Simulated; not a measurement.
Geometry relaxation of GaN (part 2 of 2)

Continued. System: GaN (P6₃mc, 4 atoms in the cell). Method: DFT, PBE, plane waves, PAW, no spin polarisation; cutoff 420 eV, 12×12×6 k-mesh, Gaussian smearing of 0.02 eV. The structure derives from a Materials Project entry. Some settings of this run were made unusual or wrong on purpose.

Geometry of the input (Å; fractional positions):
```
3.1889  0.0000  0.0000
-1.5945  2.7617  0.0000
0.0000  0.0000  5.1924
Ga 0.6667  0.3333  0.4991
Ga 0.3333  0.6667  0.9991
N  0.6667  0.3333  0.8759
N  0.3333  0.6667  0.3759
```

The program's output, continued:
```
SCF iter   1: F=—  HF=-8335.837548 eV  |F-HF|=—  |Δ(HF+E_count)|=         —  Δρ=7.69e-6  dr2=1.25e-8  ethr=2.24e-8  ⟨swp⟩=3.1  Hψ=11927  notcnv=0
SCF iter   2: F=—  HF=-8335.837557 eV  |F-HF|=—  |Δ(HF+E_count)|=   8.53e-6  Δρ=7.65e-6  dr2=1.24e-8  ethr=3.48e-11  ⟨swp⟩=2.0  Hψ=3025  notcnv=0
SCF iter   3: F=—  HF=-8335.837557 eV  |F-HF|=—  |Δ(HF+E_count)|=  3.49e-10  Δρ=7.56e-6  dr2=1.21e-8  ethr=3.44e-11  ⟨swp⟩=1.0  Hψ=1672  notcnv=0
SCF iter   4: F=—  HF=-8335.837557 eV  |F-HF|=—  |Δ(HF+E_count)|=  3.31e-10  Δρ=7.49e-6  dr2=1.18e-8  ethr=3.35e-11  ⟨swp⟩=1.0  Hψ=1672  notcnv=0
SCF iter   5: F=—  HF=-8335.837557 eV  |F-HF|=—  |Δ(HF+E_count)|=  3.18e-10  Δρ=7.41e-6  dr2=1.15e-8  ethr=3.27e-11  ⟨swp⟩=1.0  Hψ=1672  notcnv=0
SCF iter   6: F=—  HF=-8335.837557 eV  |F-HF|=—  |Δ(HF+E_count)|=  3.09e-10  Δρ=7.33e-6  dr2=1.12e-8  ethr=3.18e-11  ⟨swp⟩=1.0  Hψ=1672  notcnv=0
SCF iter   7: F=—  HF=-8335.837557 eV  |F-HF|=—  |Δ(HF+E_count)|=  2.91e-10  Δρ=7.26e-6  dr2=1.09e-8  ethr=3.10e-11  ⟨swp⟩=1.0  Hψ=1672  notcnv=0
SCF iter   8: F=—  HF=-8335.837557 eV  |F-HF|=—  |Δ(HF+E_count)|=  2.91e-10  Δρ=7.18e-6  dr2=1.06e-8  ethr=3.03e-11  ⟨swp⟩=1.0  Hψ=1672  notcnv=0
SCF iter   9: F=—  HF=-8335.837557 eV  |F-HF|=—  |Δ(HF+E_count)|=  2.76e-10  Δρ=7.11e-6  dr2=1.04e-8  ethr=2.95e-11  ⟨swp⟩=1.0  Hψ=1672  notcnv=0
SCF iter  10: F=—  HF=-8335.837557 eV  |F-HF|=—  |Δ(HF+E_count)|=  2.69e-10  Δρ=7.04e-6  dr2=1.01e-8  ethr=2.88e-11  ⟨swp⟩=1.0  Hψ=1672  notcnv=0
SCF iter  11: F=—  HF=-8335.837557 eV  |F-HF|=—  |Δ(HF+E_count)|=  2.62e-10  Δρ=6.96e-6  dr2=9.84e-9  ethr=2.80e-11  ⟨swp⟩=1.0  Hψ=1672  notcnv=0
SCF iter  12: F=—  HF=-8335.837557 eV  |F-HF|=—  |Δ(HF+E_count)|=  2.51e-10  Δρ=6.89e-6  dr2=9.60e-9  ethr=2.73e-11  ⟨swp⟩=1.0  Hψ=1672  notcnv=0
SCF iter  13: F=—  HF=-8335.837557 eV  |F-HF|=—  |Δ(HF+E_count)|=  2.44e-10  Δρ=6.82e-6  dr2=9.36e-9  ethr=2.67e-11  ⟨swp⟩=1.0  Hψ=1672  notcnv=0
SCF iter  14: F=—  HF=-8335.837557 eV  |F-HF|=—  |Δ(HF+E_count)|=  2.36e-10  Δρ=6.75e-6  dr2=9.12e-9  ethr=2.60e-11  ⟨swp⟩=1.0  Hψ=1672  notcnv=0
SCF iter  15: F=—  HF=-8335.837557 eV  |F-HF|=—  |Δ(HF+E_count)|=  2.27e-10  Δρ=6.69e-6  dr2=8.90e-9  ethr=2.53e-11  ⟨swp⟩=1.0  Hψ=1672  notcnv=0
SCF iter  16: F=—  HF=-8335.837557 eV  |F-HF|=—  |Δ(HF+E_count)|=  2.16e-10  Δρ=6.62e-6  dr2=8.67e-9  ethr=2.47e-11  ⟨swp⟩=1.0  Hψ=1672  notcnv=0
SCF iter  17: F=—  HF=-8335.837557 eV  |F-HF|=—  |Δ(HF+E_count)|=  2.11e-10  Δρ=6.55e-6  dr2=8.46e-9  ethr=2.41e-11  ⟨swp⟩=1.0  Hψ=1672  notcnv=0
SCF iter  18: F=—  HF=-8335.837557 eV  |F-HF|=—  |Δ(HF+E_count)|=  2.07e-10  Δρ=6.49e-6  dr2=8.25e-9  ethr=2.35e-11  ⟨swp⟩=1.0  Hψ=1672  notcnv=0
SCF iter  19: F=—  HF=-8335.837557 eV  |F-HF|=—  |Δ(HF+E_count)|=  1.93e-10  Δρ=6.42e-6  dr2=8.04e-9  ethr=2.29e-11  ⟨swp⟩=1.0  Hψ=1672  notcnv=0
SCF iter  20: F=—  HF=-8335.837557 eV  |F-HF|=—  |Δ(HF+E_count)|=  1.96e-10  Δρ=6.36e-6  dr2=7.84e-9  ethr=2.23e-11  ⟨swp⟩=1.0  Hψ=1672  notcnv=0
SCF iter  21: F=—  HF=-8335.837557 eV  |F-HF|=—  |Δ(HF+E_count)|=  1.84e-10  Δρ=6.29e-6  dr2=7.64e-9  ethr=2.18e-11  ⟨swp⟩=1.0  Hψ=1672  notcnv=0
SCF iter  22: F=—  HF=-8335.837557 eV  |F-HF|=—  |Δ(HF+E_count)|=  1.76e-10  Δρ=6.23e-6  dr2=7.45e-9  ethr=2.12e-11  ⟨swp⟩=1.0  Hψ=1672  notcnv=0
SCF iter  23: F=—  HF=-8335.837557 eV  |F-HF|=—  |Δ(HF+E_count)|=  1.71e-10  Δρ=6.17e-6  dr2=7.27e-9  ethr=2.07e-11  ⟨swp⟩=1.0  Hψ=1672  notcnv=0
SCF iter  24: F=—  HF=-8335.837557 eV  |F-HF|=—  |Δ(HF+E_count)|=  1.64e-10  Δρ=6.11e-6  dr2=7.09e-9  ethr=2.02e-11  ⟨swp⟩=1.0  Hψ=1672  notcnv=0
SCF iter  25: F=—  HF=-8335.837557 eV  |F-HF|=—  |Δ(HF+E_count)|=  1.58e-10  Δρ=6.05e-6  dr2=6.91e-9  ethr=1.97e-11  ⟨swp⟩=1.0  Hψ=1672  notcnv=0
SCF iter  26: F=—  HF=-8335.837557 eV  |F-HF|=—  |Δ(HF+E_count)|=  1.55e-10  Δρ=5.99e-6  dr2=6.74e-9  ethr=1.92e-11  ⟨swp⟩=1.0  Hψ=1672  notcnv=0
SCF iter  27: F=—  HF=-8335.837557 eV  |F-HF|=—  |Δ(HF+E_count)|=  1.47e-10  Δρ=5.93e-6  dr2=6.57e-9  ethr=1.87e-11  ⟨swp⟩=1.0  Hψ=1672  notcnv=0
SCF iter  28: F=—  HF=-8335.837557 eV  |F-HF|=—  |Δ(HF+E_count)|=  1.44e-10  Δρ=5.88e-6  dr2=6.41e-9  ethr=1.83e-11  ⟨swp⟩=1.0  Hψ=1672  notcnv=0
SCF iter  29: F=—  HF=-8335.837557 eV  |F-HF|=—  |Δ(HF+E_count)|=  1.35e-10  Δρ=5.82e-6  dr2=6.25e-9  ethr=1.78e-11  ⟨swp⟩=1.0  Hψ=1672  notcnv=0
SCF iter  30: F=—  HF=-8335.837557 eV  |F-HF|=—  |Δ(HF+E_count)|=  1.31e-10  Δρ=5.76e-6  dr2=6.09e-9  ethr=1.74e-11  ⟨swp⟩=1.0  Hψ=1672  notcnv=0
SCF iter  31: F=—  HF=-8335.837557 eV  |F-HF|=—  |Δ(HF+E_count)|=  1.27e-10  Δρ=5.71e-6  dr2=5.94e-9  ethr=1.69e-11  ⟨swp⟩=1.0  Hψ=3648  notcnv=0
Mixer restart at iter 31: flushing history
iteration 31: the SCF's residuals had fallen too slowly under its mixing. It goes on by minimising its free energy, and can end on another state than longer mixing would; under `scf.algorithm: density_mixing` no SCF does so, but by `scf.convergence.dm_fallback`
SCF iter  32: F=—  HF=-8335.837557 eV  |F-HF|=—  |Δ(HF+E_count)|=   1.97e-8  Δρ=7.16e-6  dr2=1.22e-8  ethr=1.65e-11  ⟨swp⟩=1.5  Hψ=9918  notcnv=0
SCF iter  33: F=—  HF=-8335.837557 eV  |F-HF|=—  |Δ(HF+E_count)|=   1.62e-8  Δρ=1.16e-6  dr2=7.83e-10  ethr=1.65e-11  ⟨swp⟩=1.0  Hψ=3648  notcnv=0
SCF iter  34: F=—  HF=-8335.837557 eV  |F-HF|=—  |Δ(HF+E_count)|=  2.36e-10  Δρ=3.07e-7  dr2=3.32e-11  ethr=1.00e-12  ⟨swp⟩=3.0  Hψ=6456  notcnv=0
SCF iter  35: F=-8335.837557 eV  HF=-8335.837557 eV  |F-HF|=0.00e0  |Δ(HF+E_count)|=  1.46e-11  Δρ=3.51e-8  dr2=4.29e-13  ethr=1.00e-12  ⟨swp⟩=3.0  Hψ=5489  notcnv=0
SCF iter  36: F=-8335.837557 eV  HF=-8335.837557 eV  |F-HF|=5.46e-12  |Δ(HF+E_count)|=  3.64e-12  Δρ=3.30e-8  dr2=4.12e-13  ethr=1.00e-12  ⟨swp⟩=3.0  Hψ=5434  notcnv=0
SCF 7 converged in 36 iterations: F = -8335.837557 eV  dr2 = 4.12e-13
relax step   7: F+E_penalty+E_count = -8335.83755674 eV  Δ(F+E_penalty+E_count) = -1.275e-4 eV  max|allowed force component| = 2.490e-4 eV/Å  Δτ_max = 0.0000 Å  P = +0.006 GPa  Ω = 47.032 Å³  stress off target by 5.90e-3 GPa  SCF on the basis re-selected at this cell (its energy is not comparable with the rows above)  (36 SCF iters)
```

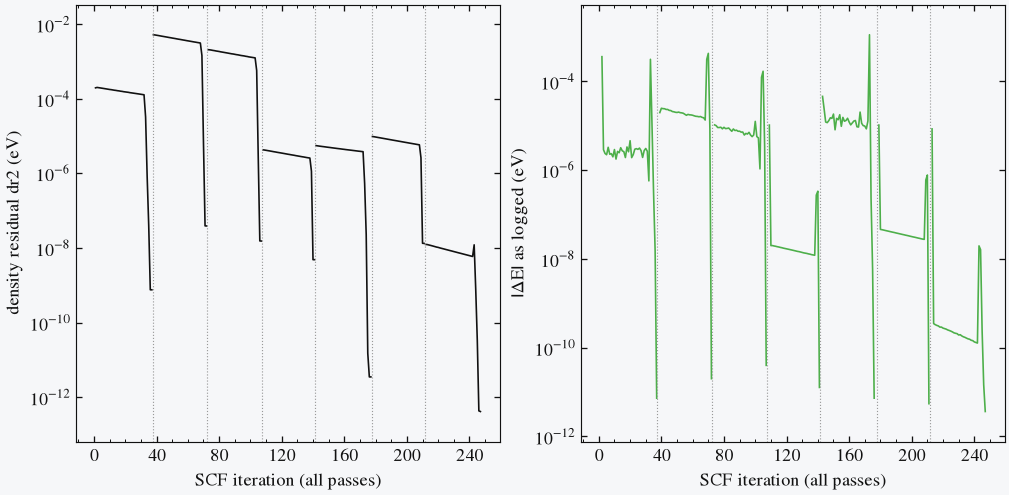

**Figure 1.** Convergence of the self-consistent field: density residual dr2 and size of the energy change against the SCF iteration. The dotted lines part the SCF passes of the relaxation: geometry steps, rejected trials and re-solves on a re-selected basis. The 7 passes take 34 to 37 iterations each, 247 in all.

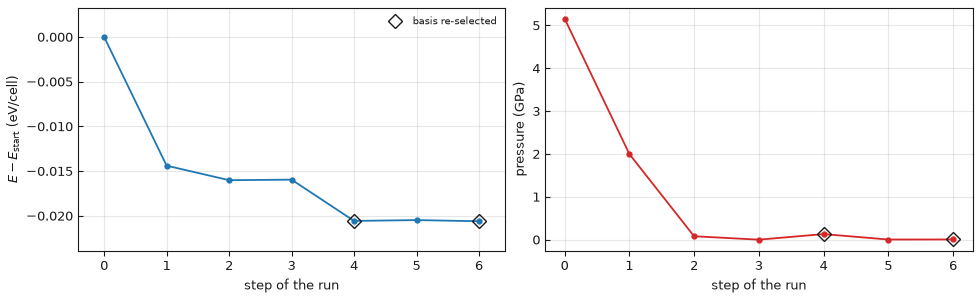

**Figure 2.** Progress of the relaxation, step by step (the first geometry is step 0 here and step 1 in the log).

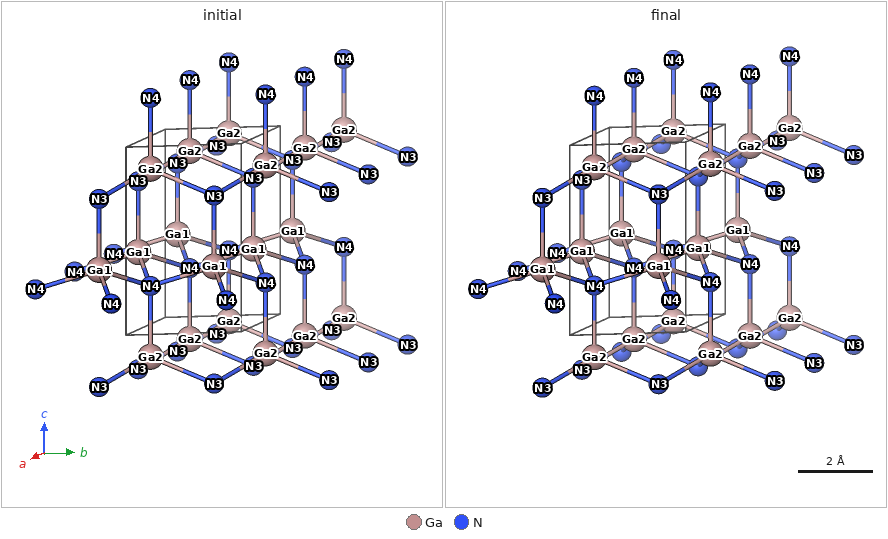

**Figure 3.** Before (left) and after (right) the relaxation, at one scale (ball-and-stick view of the cell of the calculation, repeated 3 × 2 × 1, with bonded neighbours outside it, seen slightly off an axis). No atom moves by more than 0.005 Å relative to the cell. The volume changes by +2.9 %, with a = b 3.189 → 3.218 Å (+0.9 %), c 5.192 → 5.243 Å (+1.0 %). Among the contacts that change: Ga1–N3 1.957 → 1.975 Å, Ga1–N4 1.949 → 1.967 Å. The space group stays P6_3mc (No. 186). The energy falls by 20.5 meV per cell of the calculation in 4 geometry steps. The largest force component goes from 0.006 to 0.00025 eV/Å. Pressure: 5.16 GPa at the start and 0.01 GPa at the end. The energy change given includes the shifts at the re-selections in mid-walk, which come without any move. A last SCF at the same geometry on a re-selected plane-wave basis shifts the energy by −0.1 meV per cell of the calculation. (Atoms are counted from 1 in the order of the input.)

```
basis re-selected at this cell: Δ(F+E_penalty+E_count) = -1.275e-4 eV, ΔP = +0.002 GPa vs the last step (what re-selecting the basis moved, of the pressure what is left beyond the Pulay correction that the steps carried, after the strain that the cell walked since its last selection, with what the two solves' SCF thresholds leave and, on support functions, any second-order correction that the steps lacked; it is no measure of the basis error at this ecutwfc). This SCF's stress stands 5.90e-3 GPa from its target on what of the cell is left free (relax.cell.stress_tol is 5.00e-2 GPa) and its largest allowed force component is 2.49e-4 eV/Å (relax.f_tol is 5.00e-3 eV/Å): within both
SCF converged after 36 iterations
Free energy (F): -8335.837557 eV
Harris-Foulkes:  -8335.837557 eV  (|F-HF|=5.46e-12)
Internal energy: -8335.837557 eV  (E = F + TS)
E sigma→0 (E₀):  -8335.837557 eV
Fermi energy:    10.116290 eV
--- Per-component energies (eV) ---
  E_band       = -24.095244
  E_kinetic    = 492.182663
  E_local      = -3949.661356  (includes V_loc(G=0)·N_el)
  E_nonlocal   = 948.674505
  E_hartree    = 1813.653570
  E_xc         = -256.803739
  E_vxc        = -267.226304  (∫ρ·V_xc dr)
  E_paw        = -4240.955498  (= ΣΔE_a)
  E_vpaw       = -875.372025  (= ΣTr[D̂ρ^β])
  E_aug_tail   = 0.000157  (compensation charges beyond the density's cutoff)
  E_ewald      = -3142.927858
  E_smearing   = -0.000000  (= −TS)
  E_closure    = 0.000000  (closes the sum)
  Σ components = -8335.837557   (vs F -8335.837557, Δ=0.00e0)
--- Forces (eV/Å), atoms counted from 1 ---
  atom   1  Ga     0.00000000     0.00000000     0.00024887
  atom   2  Ga     0.00000000    -0.00000000     0.00024887
  atom   3  N     -0.00000000     0.00000000    -0.00024917
  atom   4  N      0.00000000    -0.00000000    -0.00024917
  max |Σ_I F_I| component: 5.99e-7 eV/Å
--- Stress (GPa, compression-positive) ---
        0.005900       0.000000      -0.000000
        0.000000       0.005900       0.000000
       -0.000000       0.000000       0.005202
  P = ⅓ Tr σ = 0.0057 GPa (0.057 kbar)
--- Band table (eV; the first three rows and the last of 76) ---
  k-point 0: bands = ["-6.4723", "-5.6706", "-4.2031", "-4.1891", "-4.1891", "-4.1338", "-4.1338", "-3.9607", "-3.9607", "-3.8713", "-3.8713", "-2.6168", "2.4007", "8.2654", "8.2654", "9.2249", "9.2610", "9.2610", "10.9714", "13.3283", "18.2816", "18.9971"]
  k-point 1: bands = ["-6.3970", "-5.6948", "-4.1878", "-4.1878", "-4.1782", "-4.1397", "-4.1397", "-3.9525", "-3.9525", "-3.8753", "-3.8753", "-2.8768", "2.8722", "8.3290", "8.3290", "8.3976", "9.1915", "9.1915", "11.6777", "13.3825", "18.0913", "19.0313"]
  k-point 2: bands = ["-6.1994", "-5.7836", "-4.1822", "-4.1822", "-4.1542", "-4.1542", "-4.0782", "-3.9320", "-3.9320", "-3.8877", "-3.8877", "-3.3963", "4.0206", "6.9833", "8.5048", "8.5048", "9.0031", "9.0031", "12.6722", "13.4691", "17.6991", "18.1315"]
  k-point 75: bands = ["-5.5214", "-5.5214", "-4.0785", "-4.0785", "-4.0652", "-4.0652", "-3.9408", "-3.9408", "-3.9187", "-3.9187", "-2.1841", "-2.1841", "3.2344", "3.2344", "5.2243", "5.2243", "7.8417", "7.8417", "15.4889", "15.4889", "16.5098", "16.5098"]
--- Relaxed structure (5 steps of the walk, 5 accepted, 2 SCFs on fresh bases) ---
  F+E_penalty+E_count = -8335.83755674 eV   max|allowed force component| = 2.490e-4 eV/Å   (the final SCF, on the basis selected at the relaxed cell)
  cell:  # Å, volume = 47.0321 Å³
    - [3.218368929604303, 0.0, -1.8605979569877155e-34]
    - [-1.6091844648021516, 2.787189251787858, 6.824028097275827e-35]
    - [-3.0295077266592716e-34, -4.66078111793734e-35, 5.243153179429239]
  atoms:
    - { symbol: Ga, position: [0.6666666666666666, 0.3333333333333333, 0.49913358479003384] }
    - { symbol: Ga, position: [0.3333333333333333, 0.6666666666666666, 0.9991335847900339] }
    - { symbol: N, position: [0.6666666666666666, 0.3333333333333333, 0.8758664152099662] }
    - { symbol: N, position: [0.3333333333333333, 0.6666666666666666, 0.3758664152099663] }
```

Trajectory as extended XYZ (Å, eV, eV/Å), 7 frames, from step=1 to step=7:
```
4
Lattice="3.1889 0.0000 0.0000 -1.5945 2.7617 0.0000 0.0000 0.0000 5.1924" Properties=species:S:1:pos:R:3:forces:R:3 step=1 energy=-8335.81695 pressure_GPa=5.16
Ga    1.5945    0.9206    2.5914    0.0000   0.0000   0.0059
Ga    0.0000    1.8411    5.1876    0.0000   0.0000   0.0059
N     1.5945    0.9206    4.5481    0.0000   0.0000  -0.0060
N     0.0000    1.8411    1.9519    0.0000   0.0000  -0.0060
4
Lattice="3.2055 0.0000 0.0000 -1.6027 2.7760 0.0000 0.0000 0.0000 5.2239" Properties=species:S:1:pos:R:3:forces:R:3 step=2 energy=-8335.83134 pressure_GPa=2.00
Ga    1.6027    0.9253    2.6076    0.0000   0.0000   0.0010
Ga    0.0000    1.8507    5.2195    0.0000   0.0000   0.0010
N     1.6027    0.9253    4.5752    0.0000   0.0000  -0.0009
N     0.0000    1.8507    1.9633    0.0000   0.0000  -0.0009
4
Lattice="3.2174 0.0000 0.0000 -1.6087 2.7863 0.0000 0.0000 0.0000 5.2403" Properties=species:S:1:pos:R:3:forces:R:3 step=3 energy=-8335.83297 pressure_GPa=0.08
Ga    1.6087    0.9288    2.6156    0.0000   0.0000  -0.0015
Ga    0.0000    1.8575    5.2357    0.0000   0.0000  -0.0015
N     1.6087    0.9288    4.5898    0.0000   0.0000   0.0015
N     0.0000    1.8575    1.9696    0.0000   0.0000   0.0015
4
Lattice="3.2176 0.0000 0.0000 -1.6088 2.7865 0.0000 0.0000 0.0000 5.2418" Properties=species:S:1:pos:R:3:forces:R:3 step=4 energy=-8335.83291 pressure_GPa=0.00
Ga    1.6088    0.9288    2.6164    0.0000   0.0000  -0.0009
Ga    0.0000    1.8577    5.2374    0.0000   0.0000  -0.0009
N     1.6088    0.9288    4.5911    0.0000   0.0000   0.0009
N     0.0000    1.8577    1.9702    0.0000   0.0000   0.0009
4
Lattice="3.2176 0.0000 0.0000 -1.6088 2.7865 0.0000 0.0000 0.0000 5.2418" Properties=species:S:1:pos:R:3:forces:R:3 step=5 energy=-8335.83752 pressure_GPa=0.13
Ga    1.6088    0.9288    2.6164    0.0000   0.0000  -0.0010
Ga    0.0000    1.8577    5.2374    0.0000   0.0000  -0.0010
N     1.6088    0.9288    4.5911    0.0000   0.0000   0.0010
N     0.0000    1.8577    1.9702    0.0000   0.0000   0.0010
4
Lattice="3.2184 0.0000 0.0000 -1.6092 2.7872 0.0000 0.0000 0.0000 5.2432" Properties=species:S:1:pos:R:3:forces:R:3 step=6 energy=-8335.83743 pressure_GPa=0.00
Ga    1.6092    0.9291    2.6170    0.0000   0.0000   0.0002
Ga    0.0000    1.8581    5.2386    0.0000   0.0000   0.0002
N     1.6092    0.9291    4.5923    0.0000   0.0000  -0.0002
N     0.0000    1.8581    1.9707    0.0000   0.0000  -0.0002
4
Lattice="3.2184 0.0000 0.0000 -1.6092 2.7872 0.0000 0.0000 0.0000 5.2432" Properties=species:S:1:pos:R:3:forces:R:3 step=7 energy=-8335.83756 pressure_GPa=0.01
Ga    1.6092    0.9291    2.6170    0.0000   0.0000   0.0002
Ga    0.0000    1.8581    5.2386    0.0000   0.0000   0.0002
N     1.6092    0.9291    4.5923    0.0000   0.0000  -0.0002
N     0.0000    1.8581    1.9707    0.0000   0.0000  -0.0002
```

What the run reported:

- outcome: converged
- space group (tolerance 0.01 Å): P6₃mc (186)
- electrons treated: 36
- free energy: −8335.8376 eV
- Fermi energy: 10.116 eV
- gap on the k-point mesh: 1.71 eV
- pressure: 0.01 GPa
- final volume: 47.03 Å³
- largest force (length of the vector) at the end: under 0.001 eV/Å
- final cell: a = 3.218 Å, b = 3.218 Å, c = 5.243 Å, α = 90.00°, β = 90.00°, γ = 120.00°
- wall time: 3.4 min (CPU time 7.6 min)
- peak memory: 0.56 GiB

Remarks:

A setting was made wrong on purpose: mixing far too weak (`scf.mixing`). The run converged; whether the setting changed the result can't be told without a sound run beside it. The electronic state found may not be the lowest one.

Hardware used: 4 threads of AMD EPYC (Zen 3). The host was shared, and the program was a development build.
